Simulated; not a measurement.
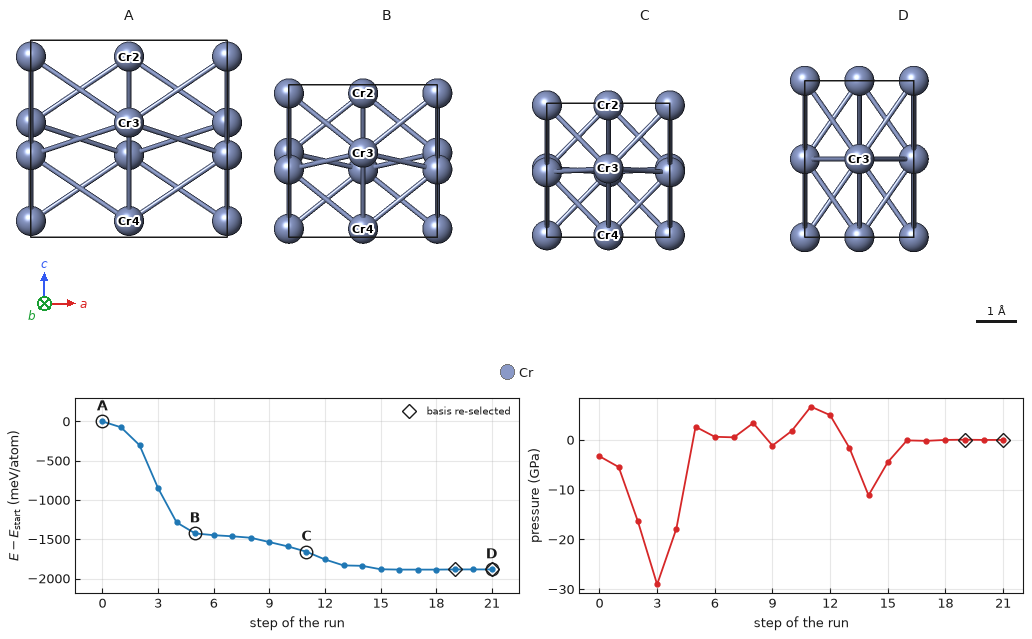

Frames of a relaxation of a crystal of Cr (a generated structure, set up in Cmce), marked on the history of the run. A ball-and-stick model of the conventional cell (2 times the calculation's cell), seen along the b axis. Lengths and directions refer to the drawn axes.

Case: Ga → Cr on all its sites, cell and atoms relaxed.

Level of theory: DFT PBE, scalar-relativistic, plane waves, PAW. Set-up: plane-wave cutoff 420 eV; k-point mesh 10 × 10 × 8; occupations gaussian; smearing width 0.1 eV; collinear spin; cell and atoms relaxed; force threshold 0.01 eV/Å; at most 60 steps.

> Describe the path.

Over 19 accepted moves (21 points after the start) the energy falls by 1884 meV per atom. Largest force component: 0.28 eV/Å at the start, 0.0012 eV/Å at the end. Pressure: −3.28 GPa at the start and 0.00 GPa at the end. At 2 points the geometry stayed and the basis and grid were re-selected for the new cell (energy shift of 2.6 meV per atom at most each time). The largest moves relative to the cell, 0.39 Å, are those of Cr atoms. The drawn cell changes as follows: a 4.991 → 2.770 Å (−44.5 %), b 8.449 → 8.746 Å (+3.5 %), c 5.009 → 3.980 Å (−20.5 %); the volume changes by −54.4 %. Some distances before and after: Cr–Cr 4.991 → 2.770 Å, Cr–Cr 4.162 → 2.425 Å, Cr–Cr 3.007 → 2.425 Å, Cr–Cr 3.069 → 2.495 Å. New near contacts form: Cr–Cr (4.16 → 2.42 Å). The space group (tolerance 0.01 Å) goes from Cmce (No. 64) to Fmmm (No. 69). The program noted that the starting moments weren't kept. Energy changes below include the shifts from bases selected anew. From step 0 to 5: Cr atoms move most (0.11 Å), volume −48.6 %, energy −1426 meV per atom. From step 5 to 11: Cr atoms move most (0.29 Å), volume −11.6 %, energy −233 meV per atom. From step 11 to 21: Cr atoms move most (0.06 Å), volume +0.4 %, energy −225 meV per atom.

| step | E − E(0), meV/atom | largest force component, eV/Å | pressure, GPa | volume, Å³/atom | note |
| --- | --- | --- | --- | --- | --- |
| 0 | 0.00 | 0.2825 | -3.28 | 26.406 |  |
| 1 | -74.11 | 0.1122 | -5.44 | 23.999 |  |
| 2 | -301.52 | 0.4166 | -16.37 | 21.265 |  |
| 3 | -848.96 | 0.8279 | -29.03 | 18.602 |  |
| 4 | -1285.39 | 0.0518 | -17.85 | 15.887 |  |
| 5 | -1425.74 | 0.7991 | 2.65 | 13.577 |  |
| 6 | -1448.05 | 0.3240 | 0.63 | 13.468 |  |
| 7 | -1462.28 | 0.1936 | 0.52 | 13.272 |  |
| 8 | -1480.80 | 0.9857 | 3.40 | 12.806 |  |
| 9 | -1535.93 | 0.3540 | -1.13 | 12.922 |  |
| 10 | -1591.00 | 0.5511 | 1.80 | 12.504 |  |
| 11 | -1658.90 | 0.4333 | 6.69 | 12.002 |  |
| 12 | -1757.41 | 0.1320 | 4.98 | 11.986 |  |
| 13 | -1833.03 | 0.2861 | -1.56 | 12.263 |  |
| 14 | -1838.19 | 0.2577 | -11.13 | 12.829 |  |
| 15 | -1882.21 | 0.1329 | -4.47 | 12.299 |  |
| 16 | -1886.38 | 0.0443 | -0.09 | 12.055 |  |
| 17 | -1886.53 | 0.0159 | -0.18 | 12.059 |  |
| 18 | -1886.69 | 0.0046 | 0.00 | 12.050 |  |
| 19 | -1884.13 | 0.0041 | 0.05 | 12.050 | same geometry, new basis |
| 20 | -1884.14 | 0.0012 | 0.00 | 12.052 |  |
| 21 | -1884.14 | 0.0012 | 0.00 | 12.052 | same geometry, new basis |

Time and hardware: the PBE cell relaxation behind this (4 atoms in its input) took 18 min of wall time on one thread of Intel Xeon 6975P-C (Granite Rapids), with a peak memory of 1.2 GiB. Command: `dft run input.yaml --threads 1 --pin off --max-ram 2560MiB --backend cpu --events-out ev --progress --plain --runs-dir out`. The host was shared, so the time is rough. The program was a development build.
